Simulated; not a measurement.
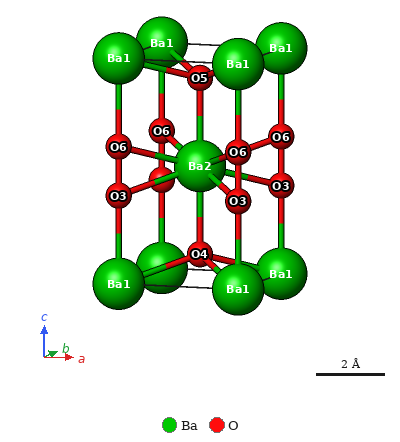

Fig. 1: The input geometry of the first run (ball-and-stick view of the cell of the calculation, seen slightly off an axis; atoms are numbered from 1 in the order of the input). Near neighbours in the crystal (not all of them lie inside the picture): Ba has 10 O at 2.64 to 2.77 Å; O has 5 Ba at 2.64 to 2.77 Å and 1 O at 1.47 Å.

# BaO2: a changed input and its effect

System: BaO2 (I4/mmm, 6 atoms in the cell).
Method of the first run: DFT PBEsol, scalar-relativistic, plane waves, PAW, no spin polarisation.

The structure derives from a Materials Project entry. Text and figures count atoms from 1; the logs count them from 0 in places.

**The input, the first run**
```yaml
crystal:
  lattice:
    - [3.7736795258, 0.0, 0.0]
    - [0.0, 3.7736795258, 0.0]
    - [0.0, 0.0, 6.7549721439]
  atoms:
    - { symbol: Ba, position: [0.0, 0.0, 0.0] }
    - { symbol: Ba, position: [0.5, 0.5, 0.5] }
    - { symbol: O, position: [0.0, 0.0, 0.391246752] }
    - { symbol: O, position: [0.5, 0.5, 0.108753248] }
    - { symbol: O, position: [0.5, 0.5, 0.891246752] }
    - { symbol: O, position: [0.0, 0.0, 0.608753248] }
basis:
  ecutwfc: 420
kpoints:
  mp_grid: { grid: [8, 8, 4] }
  band_path: { path: [VBM, CBM], npoints: 2 }
hamiltonian:
  xc: pbesol
scf:
  occupations: { method: gaussian, width: 0.02 }
output:
  forces: true
  stress: true
  eigenvalues: true
checkpoint:
  read: start.run
  write: ck
  compress: false
  write_wavefunctions: false
  write_every: 100000
```

Hardware: 1 thread of an Arm (aarch64) CPU, shared host.

**Output, shortened to warnings, some set-up lines, iterations and results (the first run)**
```
Basis set: ecut = 420 eV, 1839 PW (Γ), exchange–correlation on 54×54×96 points (8 copies of the dense FFT grid, shifted against one another)
Symmetry: 32 space group operations
k-points: 45 of 256
Initial density: read from a saved state, or passed on in memory by an earlier SCF of this step, an earlier step, the calling program or the single point that the run made first
[...]
SCF iter   1: F=—  HF=-13970.266683 eV  |F-HF|=—  |Δ(HF+E_count)|=         —  Δρ=9.32e-6  dr2=7.82e-8  ethr=3.62e-7  ⟨swp⟩=2.8  Hψ=9595  notcnv=0
SCF iter   2: F=—  HF=-13970.266684 eV  |F-HF|=—  |Δ(HF+E_count)|=   6.95e-7  Δρ=4.65e-6  dr2=2.22e-8  ethr=1.78e-10  ⟨swp⟩=7.5  Hψ=6402  notcnv=0
SCF iter   3: F=-13970.266684 eV  HF=-13970.266684 eV  |F-HF|=4.45e-9  |Δ(HF+E_count)|=   1.27e-8  Δρ=2.15e-6  dr2=5.55e-9  ethr=5.04e-11  ⟨swp⟩=2.0  Hψ=3722  notcnv=0
SCF 1 converged in 3 iterations: F = -13970.266684 eV  dr2 = 5.55e-9
NSCF: frozen V_eff on 40 k-points
NSCF: frozen V_eff on 40 k-points
NSCF: frozen V_eff on 40 k-points
NSCF: frozen V_eff on 40 k-points
NSCF: frozen V_eff on 19 k-points
NSCF: frozen V_eff on 7 k-points
NSCF: frozen V_eff on 5 k-points
NSCF: frozen V_eff on 5 k-points
NSCF: frozen V_eff on 5 k-points
NSCF: frozen V_eff on 5 k-points
NSCF: frozen V_eff on 3 k-points
SCF converged after 3 iterations
Free energy (F): -13970.266684 eV
Harris-Foulkes:  -13970.266684 eV  (|F-HF|=4.45e-9)
Internal energy: -13970.266684 eV  (E = F + TS)
E sigma→0 (E₀):  -13970.266684 eV
Fermi energy:    9.924044 eV
--- Per-component energies (eV) ---
  E_band       = -48.786059
  E_kinetic    = 1036.124551
  E_local      = -1888.099200  (includes V_loc(G=0)·N_el)
  E_nonlocal   = 310.698519
  E_hartree    = 677.179552
  E_xc         = -627.552980
  E_vxc        = -648.297658  (∫ρ·V_xc dr)
  E_paw        = -10887.747857  (= ΣΔE_a)
  E_vpaw       = -213.581197  (= ΣTr[D̂ρ^β])
  E_aug_tail   = 0.009594  (compensation charges beyond the density's cutoff)
  E_ewald      = -2591.322879
  E_core_change = 0.444018  (= ΣΔE_core)
  E_smearing   = -0.000000  (= −TS)
  E_closure    = 0.000000  (closes the sum)
  Σ components = -13970.266684   (vs F -13970.266684, Δ=0.00e0)
--- Forces (eV/Å), atoms counted from 1 ---
  atom   1  Ba     0.00000000     0.00000000     0.00000000
  atom   2  Ba     0.00000000     0.00000000     0.00000000
  atom   3  O      0.00000000     0.00000000     0.00087416
  atom   4  O      0.00000000     0.00000000    -0.00087416
  atom   5  O      0.00000000     0.00000000     0.00087416
  atom   6  O      0.00000000     0.00000000    -0.00087416
  max |Σ_I F_I| component: 5.92e-30 eV/Å
--- Stress (GPa, compression-positive) ---
       -0.012184      -0.000000       0.000000
       -0.000000      -0.012184       0.000000
        0.000000       0.000000      -0.024539
  P = ⅓ Tr σ = -0.0163 GPa (-0.163 kbar)
```

The input of the second run differs as follows (lines with − go, lines with + come):
```diff
-    - [0.0, 0.0, 6.7549721439]
+    - [0.4052983286, 0.0, 6.7549721439]
-    - { symbol: O, position: [0.0, 0.0, 0.391246752] }
-    - { symbol: O, position: [0.5, 0.5, 0.108753248] }
-    - { symbol: O, position: [0.5, 0.5, 0.891246752] }
-    - { symbol: O, position: [0.0, 0.0, 0.608753248] }
+    - { symbol: O, position: [0.0127533182, 0.0, 0.391220978] }
+    - { symbol: O, position: [0.4872466818, 0.5, 0.108779022] }
+    - { symbol: O, position: [0.5127533182, 0.5, 0.891220978] }
+    - { symbol: O, position: [-0.0127533182, 0.0, 0.608779022] }
```

What does this change do to the results?

With the same functional and potentials, the second run lies 5.6 meV per atom higher. The irreducible k-points go from 45 to 90. The plane waves at Γ go from 1839 to 1869.

**Output, shortened to warnings, some set-up lines, iterations and results (the second run)**
```
Basis set: ecut = 420 eV, 1869 PW (Γ), exchange–correlation on 54×54×96 points (8 copies of the dense FFT grid, shifted against one another)
Symmetry: 8 space group operations
k-points: 90 of 256
Initial density: read from a saved state, or passed on in memory by an earlier SCF of this step, an earlier step, the calling program or the single point that the run made first
[...]
SCF iter   1: F=—  HF=-13970.233355 eV  |F-HF|=—  |Δ(HF+E_count)|=         —  Δρ=2.11e-6  dr2=3.02e-9  ethr=3.78e-7  ⟨swp⟩=2.9  Hψ=19138  notcnv=0
SCF iter   2: F=—  HF=-13970.233356 eV  |F-HF|=—  |Δ(HF+E_count)|=   4.17e-7  Δρ=1.41e-6  dr2=1.35e-9  ethr=6.86e-12  ⟨swp⟩=7.8  Hψ=13166  notcnv=0
SCF iter   3: F=-13970.233356 eV  HF=-13970.233356 eV  |F-HF|=1.46e-11  |Δ(HF+E_count)|=  1.16e-10  Δρ=7.69e-7  dr2=4.02e-10  ethr=3.06e-12  ⟨swp⟩=1.5  Hψ=6225  notcnv=0
SCF 1 converged in 3 iterations: F = -13970.233356 eV  dr2 = 4.02e-10
NSCF: frozen V_eff on 80 k-points
NSCF: frozen V_eff on 80 k-points
NSCF: frozen V_eff on 80 k-points
NSCF: frozen V_eff on 80 k-points
NSCF: frozen V_eff on 80 k-points
NSCF: frozen V_eff on 61 k-points
NSCF: frozen V_eff on 11 k-points
NSCF: frozen V_eff on 7 k-points
NSCF: frozen V_eff on 7 k-points
NSCF: frozen V_eff on 7 k-points
NSCF: frozen V_eff on 7 k-points
NSCF: frozen V_eff on 3 k-points
SCF converged after 3 iterations
Free energy (F): -13970.233356 eV
Harris-Foulkes:  -13970.233356 eV  (|F-HF|=1.46e-11)
Internal energy: -13970.233356 eV  (E = F + TS)
E sigma→0 (E₀):  -13970.233356 eV
Fermi energy:    9.947008 eV
--- Per-component energies (eV) ---
  E_band       = -48.478858
  E_kinetic    = 1036.040284
  E_local      = -1887.076674  (includes V_loc(G=0)·N_el)
  E_nonlocal   = 310.682616
  E_hartree    = 676.844754
  E_xc         = -627.533931
  E_vxc        = -648.272111  (∫ρ·V_xc dr)
  E_paw        = -10887.722634  (= ΣΔE_a)
  E_vpaw       = -213.552758  (= ΣTr[D̂ρ^β])
  E_aug_tail   = 0.009530  (compensation charges beyond the density's cutoff)
  E_ewald      = -2591.921318
  E_core_change = 0.444018  (= ΣΔE_core)
  E_smearing   = -0.000000  (= −TS)
  E_closure    = -0.000000  (closes the sum)
  Σ components = -13970.233356   (vs F -13970.233356, Δ=0.00e0)
--- Forces (eV/Å), atoms counted from 1 ---
  atom   1  Ba    -0.00000000    -0.00000000     0.00000000
  atom   2  Ba     0.00000000     0.00000000     0.00000000
  atom   3  O      0.00174589    -0.00000000     0.00738521
  atom   4  O     -0.00174589     0.00000000    -0.00738521
  atom   5  O      0.00174589    -0.00000000     0.00738521
  atom   6  O     -0.00174589     0.00000000    -0.00738521
  max |Σ_I F_I| component: 8.67e-19 eV/Å
--- Stress (GPa, compression-positive) ---
       -0.352873       0.000000      -1.833414
        0.000000       0.045890       0.000000
       -1.833416       0.000000       0.124753
  P = ⅓ Tr σ = -0.0607 GPa (-0.607 kbar)
```

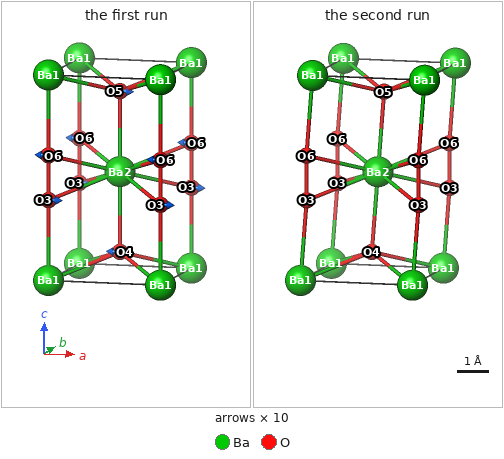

Fig. 2: The two input geometries at one scale (ball-and-stick view of the cell of the calculation, seen slightly off an axis). The blue arrows on the first give the shifts of the atoms relative to the cell, with their mean removed, magnified 10 times. The largest moves relative to the cell, 0.048 Å, are those of O3, O4, O5 and O6. Ba stays in place. (The mean shift of all atoms is removed.) The drawn cell changes at constant volume: a = b stay at 3.774 Å, c 6.755 → 6.767 Å (+0.2 %), β 90.0° → 86.6°. Among the contacts that change: Ba1–O3 2.643 → 2.651 Å.

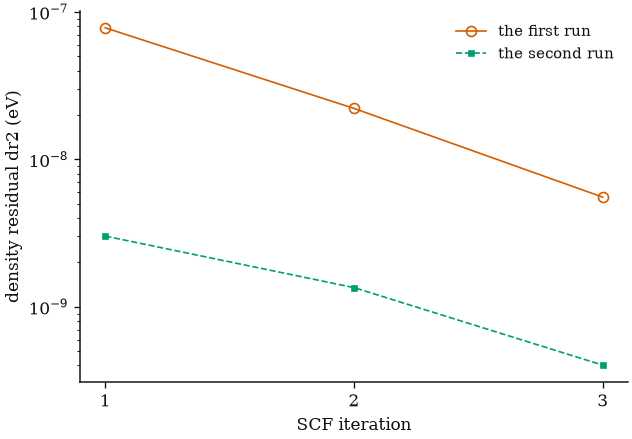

Fig. 3: Convergence of the two runs: density residual dr2 against the SCF iteration. The first run takes 3 iterations in all, and the second run takes 3.

**The two runs side by side**

```csv
quantity,the first run,the second run
outcome,converged,converged
free energy per atom (eV),−2328.3778,−2328.3722
gap on the mesh (eV),2.06,2.07
pressure (GPa),−0.02,−0.06
largest force (eV/Å),0.001,0.008
irreducible k-points,45,90
plane waves at Γ,1839,1869
wall time (shared host),36 s,90 s
```
